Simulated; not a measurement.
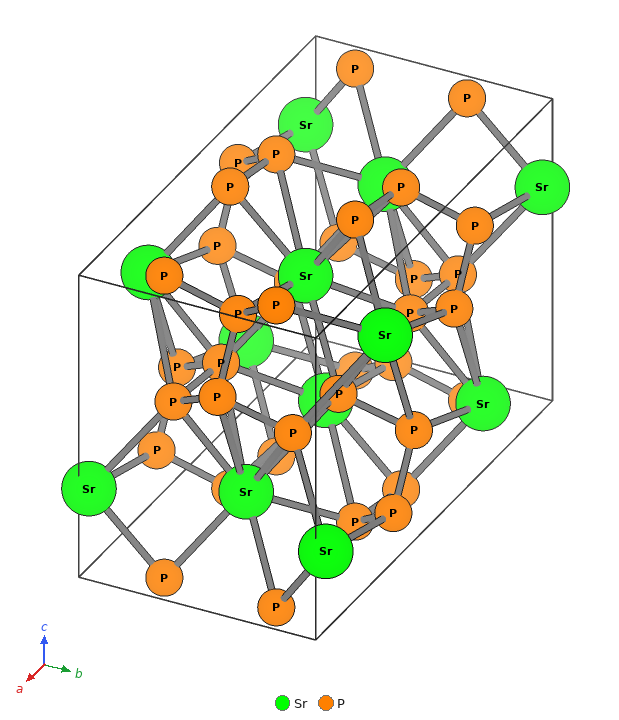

This ball-and-stick model is shown along [111]. The conventional unit cell is drawn as a box.

Size of the cell: a = 11.54 Å, b = 7.44 Å, c = 8.62 Å, α = 90.00°, β = 103.87°, γ = 90.00°.

Sticks join P–P up to 2.48 Å, P–Sr up to 3.88 Å (cut-off distances).

The composition is SrP$_{3}$.

To which lattice type does it belong?

Base-centred monoclinic.

Does the bonding give isolated units, chains, sheets or a framework?

With all bonds counted the structure is a three-dimensional framework. Leaving out the bonds to Sr, what remains is P layers parallel to (20-1).

Provenance: a structure listed in the Materials Project. Earlier steps of the study may have refined or changed the cell and positions. It went into a calculation with the program.

Run time: the run behind this (16 atoms in its input) needed 1.8 min of wall time on one thread of Arm Neoverse V2. The host was shared, so the time is rough. The program was a development build.
